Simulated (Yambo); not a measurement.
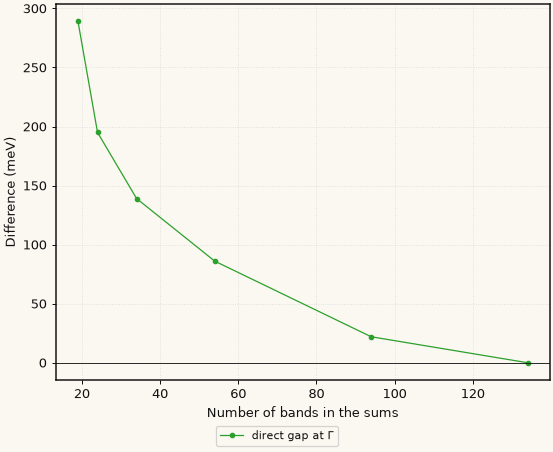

G0W0 gaps of zincblende GaAs, space group F-43m, 2 atoms in the primitive cell, cell squeezed (cubic a = 5.577 Å) as the number of bands in the sums is raised, all else fixed. The plot shows differences from the last run. Method: PBE, unnamed-code NC SR PBE, no spin polarisation, no spin-orbit coupling, 4×4×4 k mesh, 1143 eV cutoff, fixed occupations (Yambo); in the last run, G0W0 with frequency dependence of W plasmon pole, bands in the response 134, bands in the self-energy 134, cutoff of the response matrix 4 Ry and cutoff of exchange and Vxc 84 Ry.

Question: How well are these gaps converged with the number of bands in the sums?

Answer: The direct gap at Γ starts +289 meV from the last run and still moves by 22 meV in the last step, from 94 to 134. This holds at the response cutoff of these runs; a larger one needs more bands.

| number of bands in the sums | direct gap at Γ (eV) |
| --- | --- |
| 19 | 1.950 |
| 24 | 1.856 |
| 34 | 1.800 |
| 54 | 1.747 |
| 94 | 1.683 |
| 134 | 1.661 |

The k mesh is coarse (spacing up to 0.49 Å⁻¹), so the values aren't converged. The potentials hold a filled d shell without the s and p states of that shell, which can shift GW and Hartree-Fock gaps by tenths of an eV. Spin-orbit coupling is left out, which matters for As. The settings that aren't varied aren't converged either.

Time and hardware: 6 timed runs behind this (inputs of 2 atoms) took 16 s to 2.8 min of wall time each (median 45 s), on one thread of Arm Neoverse V2. The hosts were shared, so the times are rough. The ground-state runs before Yambo's aren't counted.
